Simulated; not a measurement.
**Ca₇ZnF₁₆: geometry relaxation (part 1 of 3)**

Ca₇ZnF₁₆ (defect cell, 24 atoms in the cell), computed with DFT PBE, scalar-relativistic, plane waves, PAW, no spin polarisation.

The structure derives from a Materials Project entry. It belongs to a series of runs on one base structure; here: Zn on a Ca site (a), charge +0, atoms relaxed at the host's cell. Figures and captions count atoms from 1; the log counts them from 0 in places.

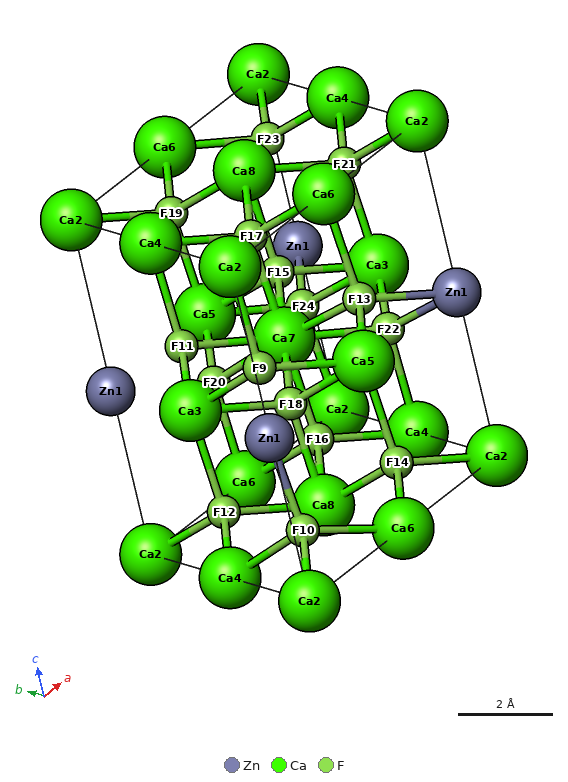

*The structure as given in the input (ball-and-stick view of the cell of the calculation, seen slightly off an axis; atoms are numbered from 1 in the order of the input). An atom can appear more than once, as a periodic image.*

Results in brief:

- outcome: converged
- electrons treated: 194
- free energy: −29015.2978 eV
- Fermi energy: 5.864 eV
- gap on the k-point mesh: 6.22 eV
- final volume: 334.89 Å³
- largest force (length of the vector) at the end: 0.015 eV/Å
- hardware: 4 threads of Arm Neoverse V2, 24 GiB of memory available, shared host
- wall time: 34 s (CPU time 2.2 min)
- peak memory: 1.1 GiB

The input:
```yaml
crystal:
  lattice:
    - [5.5117621006, -5.5117621006, 0.0]
    - [5.5117621006, 0.0, 5.5117621006]
    - [0.0, -5.5117621006, 5.5117621006]
  atoms:
    - { symbol: Zn, position: [-0.0068287171, -0.00145927, 0.4909115394] }
    - { symbol: Ca, position: [0.0, 0.0, 0.0] }
    - { symbol: Ca, position: [0.0, 0.5, 0.5] }
    - { symbol: Ca, position: [0.0, 0.5, 0.0] }
    - { symbol: Ca, position: [0.5, 0.0, 0.5] }
    - { symbol: Ca, position: [0.5, 0.0, 0.0] }
    - { symbol: Ca, position: [0.5, 0.5, 0.5] }
    - { symbol: Ca, position: [0.5, 0.5, 0.0] }
    - { symbol: F, position: [0.1176142549, 0.1394660876, 0.6269235064] }
    - { symbol: F, position: [0.1198080292, 0.1115759252, 0.1441698235] }
    - { symbol: F, position: [0.1142854943, 0.6277906235, 0.6247314533] }
    - { symbol: F, position: [0.125, 0.625, 0.125] }
    - { symbol: F, position: [0.6353906449, 0.130737596, 0.609164118] }
    - { symbol: F, position: [0.625, 0.125, 0.125] }
    - { symbol: F, position: [0.625, 0.625, 0.625] }
    - { symbol: F, position: [0.625, 0.625, 0.125] }
    - { symbol: F, position: [0.375, 0.375, 0.875] }
    - { symbol: F, position: [0.375, 0.375, 0.375] }
    - { symbol: F, position: [0.375, 0.875, 0.875] }
    - { symbol: F, position: [0.3835898008, 0.8723343166, 0.36505315] }
    - { symbol: F, position: [0.875, 0.375, 0.875] }
    - { symbol: F, position: [0.8838188551, 0.3582955862, 0.3795935886] }
    - { symbol: F, position: [0.8786001434, 0.8595501237, 0.8801145527] }
    - { symbol: F, position: [0.867322084, 0.8738280432, 0.3840288152] }
  host:
    lattice:
      - [0.0, 2.7558810503, 2.7558810503]
      - [2.7558810503, 0.0, 2.7558810503]
      - [2.7558810503, 2.7558810503, 0.0]
    atoms:
      - { symbol: Ca, position: [0.0, 0.0, 0.0] }
      - { symbol: F, position: [0.75, 0.75, 0.75] }
      - { symbol: F, position: [0.25, 0.25, 0.25] }
basis:
  ecutwfc: 420
  xc_grid: 2
kpoints:
  mp_grid: { grid: [2, 2, 2], shift: [0.0, 0.0, 0.0] }
hamiltonian:
  xc: pbe
scf:
  occupations: { method: gaussian, width: 0.01 }
output:
  forces: true
  stress: false
  eigenvalues: true
  charged_corrections:
    defect_position: [0.0, 0.0, 0.5]
    epsilon: [[8.7475, 0.0, 0.0], [0.0, 8.7475, 0.0], [0.0, 0.0, 8.7475]]
  write_density: true
  write_potential: true
  elf: true
  volumetric_format: npy
relax:
  adjacent_minimum: "off"
  f_tol: 0.025
  max_steps: 45
```

Command:
```bash
dft run input.yaml --threads 4 --pin off --max-ram 10240MiB --backend cpu --events-out ev --progress --plain --runs-dir out
```

The program's output:
```
Engine: dft, aarch64-unknown-linux-gnu
Pseudopotentials: kind: paw
Pseudopotential: Zn, paw, valence charge 12, recommended cutoff 420 eV (normal), Zn.paw
Pseudopotential: Ca, paw, valence charge 10, recommended cutoff 420 eV (normal), Ca.paw
Pseudopotential: F, paw, valence charge 7, recommended cutoff 420 eV (normal), F.paw
Functional definition: PBE
  parameter kappa = 0.804
  parameter beta = 0.06672455060314922
  exchange = pbe_x(kappa = kappa, mu = beta*pi^2/3)
  correlation = pbe_c(beta = beta)
Crystal: 24 atoms, lattice volume = 334.889 Å³
Basis set: ecut = 420 eV, 6567 PW (Γ), exchange–correlation on 108×108×108 points (8 copies of the dense FFT grid, shifted against one another)
Bands: 121, of which v1, the nominal top of the filled ones, is band 97 counted from 1 (96 counted from 0)
Symmetry: 1 space group operations
Space group: P1 (ITA 1), of the structure as read, at distance tolerance 6.9e-5 Å
k-points: 8
Non-local potential: Zn, projectors of the file, l = 0: 2, l = 1: 2, l = 2: 3, l = 3: 1
Non-local potential: Ca, projectors of the file, l = 0: 3, l = 1: 2, l = 2: 2
Non-local potential: F, projectors of the file, l = 0: 2, l = 1: 2, l = 2: 1
PAW form: soft (Blöchl's): semilocal exchange-correlation on the pseudo side does not see the compensation charge
PAW one-centre angular grid: Zn, 590 points (default); XC on 64 Gauss nodes
PAW one-centre angular grid: Ca, 110 points (default); XC on 64 Gauss nodes
PAW one-centre angular grid: F, 110 points (default); XC on 64 Gauss nodes
Initial density: superposition of atomic densities (neutral atoms: chi_scale 0, normalization atom), corrected by the library's trained network
Initial wavefunctions: pseudopotential atomic-orbital guess
Functional: x = pbe(κ = 0.804, μ = 0.2195149727645171), c = pbe(β = 0.06672455060314922)
SCF iter   1: F=—  HF=-29014.746774 eV  |F-HF|=—  |Δ(HF+E_count)|=         —  Δρ=8.78e-4  dr2=3.54e-3  ethr=1.77e-3  ⟨swp⟩=8.1  Hψ=4437  notcnv=0  defer=51
preconditioner: auto → Resta (q_TF=auto, 2.491 Å⁻¹)  ε∞=3.5  [insulator: Δε(μ)=4.933 eV  Ē_g=17.342 eV  σ=0.010 eV  W_gap=1.00  n_scr=88 (ndim 8)  ℏωp=27.2 eV  f_vac=0.124  D(μ)=0.00/eV (n_scr^D=0)  ε∞_Penn≈3.5]
SCF iter   2: F=—  HF=-29014.747752 eV  |F-HF|=—  |Δ(HF+E_count)|=   9.78e-4  Δρ=5.00e-4  dr2=1.08e-3  ethr=1.83e-6  ⟨swp⟩=3.2  Hψ=2252  notcnv=0  defer=131
SCF iter   3: F=—  HF=-29014.748257 eV  |F-HF|=—  |Δ(HF+E_count)|=   5.05e-4  Δρ=3.49e-4  dr2=3.43e-4  ethr=5.56e-7  ⟨swp⟩=2.0  Hψ=1610  notcnv=0  defer=131
SCF iter   4: F=—  HF=-29014.748251 eV  |F-HF|=—  |Δ(HF+E_count)|=   6.33e-6  Δρ=8.55e-5  dr2=2.24e-5  ethr=1.77e-7  ⟨swp⟩=2.0  Hψ=1271  notcnv=0  defer=131
iter 5 did not close the SCF: its close was put off for the readings that it lacked (scf_convergence_deferred on its scf_iter line)
SCF iter   5: F=-29014.748274 eV  HF=-29014.748273 eV  |F-HF|=1.19e-6  |Δ(HF+E_count)|=   2.18e-5  Δρ=3.39e-5  dr2=3.09e-6  ethr=1.16e-8  ⟨swp⟩=2.0  Hψ=1401  notcnv=0  defer=131
SCF iter   6: F=-29014.748275 eV  HF=-29014.748276 eV  |F-HF|=9.81e-7  |Δ(HF+E_count)|=   3.09e-6  Δρ=2.02e-5  dr2=1.06e-6  ethr=1.59e-9  ⟨swp⟩=15.4  Hψ=8362  notcnv=0
SCF 1 converged in 6 iterations: F = -29014.748275 eV  dr2 = 1.06e-6
  greatest PAW one-centre occupation: 0.995 electrons in one spin orbital (limit 2), on the Ca atom at site 2 (counted from 0), in its partial waves of l = 0
relax step   1: F+E_penalty+E_count = -29014.74827464 eV  Δ(F+E_penalty+E_count) = +0.000e0 eV  max|allowed force component| = 6.009e-1 eV/Å  Δτ_max = 0.0000 Å  (6 SCF iters, dr2 threshold 1.56e-5 eV, accepted)
Initial density: handed on by an earlier stage of this run
Initial wavefunctions: those handed on with the density
iter 1 solved again at ethr=2.47e-4 eV; its pass at ethr=3.10e-3 eV (dr2=4.79e-1 eV) is discarded
SCF iter   1: F=—  HF=-29015.083392 eV  |F-HF|=—  |Δ(HF+E_count)|=         —  Δρ=1.57e-2  dr2=4.84e-1  ethr=2.47e-4  ⟨swp⟩=1.0  Hψ=3651  notcnv=0  defer=118
preconditioner: auto → Resta (q_TF=auto, 2.491 Å⁻¹)  ε∞=3.5  [insulator: Δε(μ)=5.443 eV  Ē_g=17.295 eV  σ=0.010 eV  W_gap=1.00  n_scr=88 (ndim 8)  ℏωp=27.2 eV  f_vac=0.125  D(μ)=0.00/eV (n_scr^D=0)  ε∞_Penn≈3.5]
SCF iter   2: F=—  HF=-29014.927744 eV  |F-HF|=—  |Δ(HF+E_count)|=   1.56e-1  Δρ=7.14e-3  dr2=9.01e-2  ethr=2.47e-4  ⟨swp⟩=2.9  Hψ=1567  notcnv=0  defer=118
SCF iter   3: F=—  HF=-29014.901794 eV  |F-HF|=—  |Δ(HF+E_count)|=   2.60e-2  Δρ=1.54e-3  dr2=4.36e-3  ethr=4.64e-5  ⟨swp⟩=3.0  Hψ=1662  notcnv=0  defer=131
SCF iter   4: F=—  HF=-29014.900156 eV  |F-HF|=—  |Δ(HF+E_count)|=   1.64e-3  Δρ=6.32e-4  dr2=9.88e-4  ethr=2.25e-6  ⟨swp⟩=2.0  Hψ=1560  notcnv=0  defer=131
SCF iter   5: F=—  HF=-29014.899994 eV  |F-HF|=—  |Δ(HF+E_count)|=   1.62e-4  Δρ=2.23e-4  dr2=1.55e-4  ethr=5.09e-7  ⟨swp⟩=2.0  Hψ=1278  notcnv=0  defer=131
SCF iter   6: F=—  HF=-29014.899992 eV  |F-HF|=—  |Δ(HF+E_count)|=   2.48e-6  Δρ=1.05e-4  dr2=2.89e-5  ethr=8.00e-8  ⟨swp⟩=2.2  Hψ=1382  notcnv=0  defer=131
SCF iter   7: F=-29014.899987 eV  HF=-29014.899986 eV  |F-HF|=8.05e-7  |Δ(HF+E_count)|=   5.42e-6  Δρ=2.94e-5  dr2=3.57e-6  ethr=1.16e-8  ⟨swp⟩=16.8  Hψ=9096  notcnv=0
SCF 2 converged in 7 iterations: F = -29014.899987 eV  dr2 = 3.57e-6
  greatest PAW one-centre occupation: 0.995 electrons in one spin orbital (limit 2), on the Ca atom at site 1 (counted from 0), in its partial waves of l = 0
relax step   2: F+E_penalty+E_count = -29014.89998699 eV  Δ(F+E_penalty+E_count) = -1.517e-1 eV  max|allowed force component| = 2.283e-1 eV/Å  Δτ_max = 0.1610 Å  (7 SCF iters, dr2 threshold 2.26e-5 eV, accepted)
iter 1 solved again at ethr=5.45e-4 eV; its pass at ethr=3.10e-3 eV (dr2=1.06e0 eV) is discarded
SCF iter   1: F=—  HF=-29015.380839 eV  |F-HF|=—  |Δ(HF+E_count)|=         —  Δρ=2.21e-2  dr2=1.07e0  ethr=5.45e-4  ⟨swp⟩=1.0  Hψ=3771  notcnv=0  defer=130
preconditioner: auto → Resta (q_TF=auto, 2.491 Å⁻¹)  ε∞=3.5  [insulator: Δε(μ)=5.639 eV  Ē_g=17.295 eV  σ=0.010 eV  W_gap=1.00  n_scr=88 (ndim 8)  ℏωp=27.2 eV  f_vac=0.123  D(μ)=0.00/eV (n_scr^D=0)  ε∞_Penn≈3.5]
SCF iter   2: F=—  HF=-29015.064800 eV  |F-HF|=—  |Δ(HF+E_count)|=   3.16e-1  Δρ=1.00e-2  dr2=2.10e-1  ethr=5.45e-4  ⟨swp⟩=2.2  Hψ=1475  notcnv=0  defer=130
SCF iter   3: F=—  HF=-29015.012736 eV  |F-HF|=—  |Δ(HF+E_count)|=   5.21e-2  Δρ=3.24e-3  dr2=2.35e-2  ethr=1.08e-4  ⟨swp⟩=3.0  Hψ=1663  notcnv=0  defer=131
SCF iter   4: F=—  HF=-29015.008453 eV  |F-HF|=—  |Δ(HF+E_count)|=   4.28e-3  Δρ=1.07e-3  dr2=2.99e-3  ethr=1.21e-5  ⟨swp⟩=2.5  Hψ=1585  notcnv=0  defer=131
SCF iter   5: F=—  HF=-29015.007693 eV  |F-HF|=—  |Δ(HF+E_count)|=   7.61e-4  Δρ=3.18e-4  dr2=2.96e-4  ethr=1.54e-6  ⟨swp⟩=2.0  Hψ=1362  notcnv=0  defer=131
SCF iter   6: F=—  HF=-29015.007721 eV  |F-HF|=—  |Δ(HF+E_count)|=   2.82e-5  Δρ=1.67e-4  dr2=6.11e-5  ethr=1.53e-7  ⟨swp⟩=2.0  Hψ=1438  notcnv=0  defer=131
SCF iter   7: F=—  HF=-29015.007717 eV  |F-HF|=—  |Δ(HF+E_count)|=   3.77e-6  Δρ=5.03e-5  dr2=6.66e-6  ethr=3.15e-8  ⟨swp⟩=2.0  Hψ=1471  notcnv=0  defer=131
SCF iter   8: F=-29015.007724 eV  HF=-29015.007725 eV  |F-HF|=1.47e-6  |Δ(HF+E_count)|=   8.10e-6  Δρ=3.32e-5  dr2=2.27e-6  ethr=1.68e-9  ⟨swp⟩=17.1  Hψ=9310  notcnv=0
SCF 3 converged in 8 iterations: F = -29015.007724 eV  dr2 = 2.27e-6
relax step   3: F+E_penalty+E_count = -29015.00772360 eV  Δ(F+E_penalty+E_count) = -1.077e-1 eV  max|allowed force component| = 3.097e-1 eV/Å  Δτ_max = 0.2000 Å  (8 SCF iters, dr2 threshold 3.26e-6 eV, accepted)
iter 1 solved again at ethr=3.55e-4 eV; its pass at ethr=3.10e-3 eV (dr2=6.88e-1 eV) is discarded
SCF iter   1: F=—  HF=-29015.437687 eV  |F-HF|=—  |Δ(HF+E_count)|=         —  Δρ=2.20e-2  dr2=6.91e-1  ethr=3.55e-4  ⟨swp⟩=1.0  Hψ=3802  notcnv=0  defer=126
preconditioner: auto → Resta (q_TF=auto, 2.491 Å⁻¹)  ε∞=3.5  [insulator: Δε(μ)=6.217 eV  Ē_g=17.372 eV  σ=0.010 eV  W_gap=1.00  n_scr=88 (ndim 8)  ℏωp=27.2 eV  f_vac=0.118  D(μ)=0.00/eV (n_scr^D=0)  ε∞_Penn≈3.5]
SCF iter   2: F=—  HF=-29015.294556 eV  |F-HF|=—  |Δ(HF+E_count)|=   1.43e-1  Δρ=1.03e-2  dr2=1.39e-1  ethr=3.55e-4  ⟨swp⟩=2.2  Hψ=1457  notcnv=0  defer=126
SCF iter   3: F=—  HF=-29015.287865 eV  |F-HF|=—  |Δ(HF+E_count)|=   6.69e-3  Δρ=3.33e-3  dr2=2.15e-2  ethr=7.16e-5  ⟨swp⟩=3.0  Hψ=1855  notcnv=0  defer=129
SCF iter   4: F=—  HF=-29015.284918 eV  |F-HF|=—  |Δ(HF+E_count)|=   2.95e-3  Δρ=9.31e-4  dr2=2.18e-3  ethr=1.11e-5  ⟨swp⟩=2.8  Hψ=1571  notcnv=0  defer=129
SCF iter   5: F=—  HF=-29015.285441 eV  |F-HF|=—  |Δ(HF+E_count)|=   5.23e-4  Δρ=3.93e-4  dr2=3.99e-4  ethr=1.13e-6  ⟨swp⟩=2.0  Hψ=1339  notcnv=0  defer=129
SCF iter   6: F=—  HF=-29015.285328 eV  |F-HF|=—  |Δ(HF+E_count)|=   1.12e-4  Δρ=1.33e-4  dr2=5.06e-5  ethr=2.06e-7  ⟨swp⟩=2.0  Hψ=1353  notcnv=0  defer=129
SCF iter   7: F=-29015.285359 eV  HF=-29015.285352 eV  |F-HF|=6.50e-6  |Δ(HF+E_count)|=   2.39e-5  Δρ=4.79e-5  dr2=8.36e-6  ethr=7.13e-9  ⟨swp⟩=17.1  Hψ=9019  notcnv=0
SCF 4 converged in 7 iterations: F = -29015.285359 eV  dr2 = 8.36e-6
  greatest PAW one-centre occupation: 0.995 electrons in one spin orbital (limit 2), on the Ca atom at site 7 (counted from 0), in its partial waves of l = 0
relax step   4: F+E_penalty+E_count = -29015.28535882 eV  Δ(F+E_penalty+E_count) = -2.776e-1 eV  max|allowed force component| = 1.247e-1 eV/Å  Δτ_max = 0.2000 Å  (7 SCF iters, dr2 threshold 1.38e-5 eV, accepted)
SCF iter   1: F=—  HF=-29015.306606 eV  |F-HF|=—  |Δ(HF+E_count)|=         —  Δρ=3.67e-3  dr2=2.57e-2  ethr=8.05e-5  ⟨swp⟩=4.8  Hψ=2021  notcnv=0  defer=135
preconditioner: auto → Resta (q_TF=auto, 2.491 Å⁻¹)  ε∞=3.4  [insulator: Δε(μ)=6.204 eV  Ē_g=17.412 eV  σ=0.010 eV  W_gap=1.00  n_scr=88 (ndim 8)  ℏωp=27.2 eV  f_vac=0.119  D(μ)=0.00/eV (n_scr^D=0)  ε∞_Penn≈3.4]
SCF iter   2: F=—  HF=-29015.299001 eV  |F-HF|=—  |Δ(HF+E_count)|=   7.61e-3  Δρ=1.68e-3  dr2=4.91e-3  ethr=1.33e-5  ⟨swp⟩=2.5  Hψ=1605  notcnv=0  defer=135
SCF iter   3: F=—  HF=-29015.297792 eV  |F-HF|=—  |Δ(HF+E_count)|=   1.21e-3  Δρ=3.55e-4  dr2=2.84e-4  ethr=2.53e-6  ⟨swp⟩=2.5  Hψ=1489  notcnv=0  defer=135
SCF iter   4: F=—  HF=-29015.297799 eV  |F-HF|=—  |Δ(HF+E_count)|=   7.61e-6  Δρ=1.67e-4  dr2=6.36e-5  ethr=1.46e-7  ⟨swp⟩=2.0  Hψ=1530  notcnv=0  defer=135
SCF iter   5: F=—  HF=-29015.297796 eV  |F-HF|=—  |Δ(HF+E_count)|=   3.32e-6  Δρ=3.60e-5  dr2=5.66e-6  ethr=3.28e-8  ⟨swp⟩=2.0  Hψ=1489  notcnv=0  defer=135
SCF iter   6: F=-29015.297797 eV  HF=-29015.297797 eV  |F-HF|=4.50e-7  |Δ(HF+E_count)|=   1.47e-6  Δρ=1.88e-5  dr2=1.03e-6  ethr=1.30e-9  ⟨swp⟩=16.9  Hψ=9101  notcnv=0
SCF 5 converged in 6 iterations: F = -29015.297797 eV  dr2 = 1.03e-6
relax step   5: F+E_penalty+E_count = -29015.29779692 eV  Δ(F+E_penalty+E_count) = -1.244e-2 eV  max|allowed force component| = 1.451e-2 eV/Å  Δτ_max = 0.0517 Å  (6 SCF iters, dr2 threshold 2.52e-6 eV, accepted)
iter 1 solved again at ethr=4.87e-10 eV; its pass at ethr=3.10e-3 eV (dr2=9.46e-7 eV) is discarded
SCF iter   1: F=—  HF=-29015.297600 eV  |F-HF|=—  |Δ(HF+E_count)|=         —  Δρ=1.86e-5  dr2=9.40e-7  ethr=4.87e-10  ⟨swp⟩=1.0  Hψ=2304  notcnv=0
preconditioner: auto → Resta (q_TF=auto, 2.491 Å⁻¹)  ε∞=3.4  [insulator: Δε(μ)=6.224 eV  Ē_g=17.408 eV  σ=0.010 eV  W_gap=1.00  n_scr=88 (ndim 8)  ℏωp=27.2 eV  f_vac=0.119  D(μ)=0.00/eV (n_scr^D=0)  ε∞_Penn≈3.4]
SCF iter   2: F=—  HF=-29015.297797 eV  |F-HF|=—  |Δ(HF+E_count)|=   1.98e-4  Δρ=8.61e-6  dr2=3.44e-7  ethr=4.84e-10  ⟨swp⟩=2.0  Hψ=1609  notcnv=0
SCF iter   3: F=—  HF=-29015.297797 eV  |F-HF|=—  |Δ(HF+E_count)|=   1.13e-7  Δρ=5.15e-6  dr2=1.52e-7  ethr=1.77e-10  ⟨swp⟩=2.0  Hψ=1257  notcnv=0
SCF iter   4: F=-29015.297798 eV  HF=-29015.297798 eV  |F-HF|=4.62e-9  |Δ(HF+E_count)|=   1.16e-7  Δρ=3.26e-6  dr2=2.33e-8  ethr=5.15e-11  ⟨swp⟩=9.0  Hψ=5705  notcnv=0
SCF 6 converged in 4 iterations: F = -29015.297798 eV  dr2 = 2.33e-8
relax step   6: F+E_penalty+E_count = -29015.29779754 eV  Δ(F+E_penalty+E_count) = -6.188e-7 eV  max|allowed force component| = 1.448e-2 eV/Å  Δτ_max = 0.0000 Å  (4 SCF iters, accepted)
```

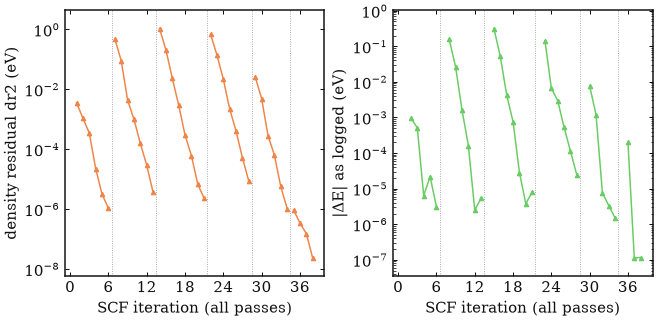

*Convergence of the self-consistent field: density residual dr2 and size of the energy change against the SCF iteration. The dotted lines part the SCF passes of the relaxation: geometry steps, rejected trials and re-solves on a re-selected basis.*

The 6 passes take 4 to 8 iterations each, 38 in all.
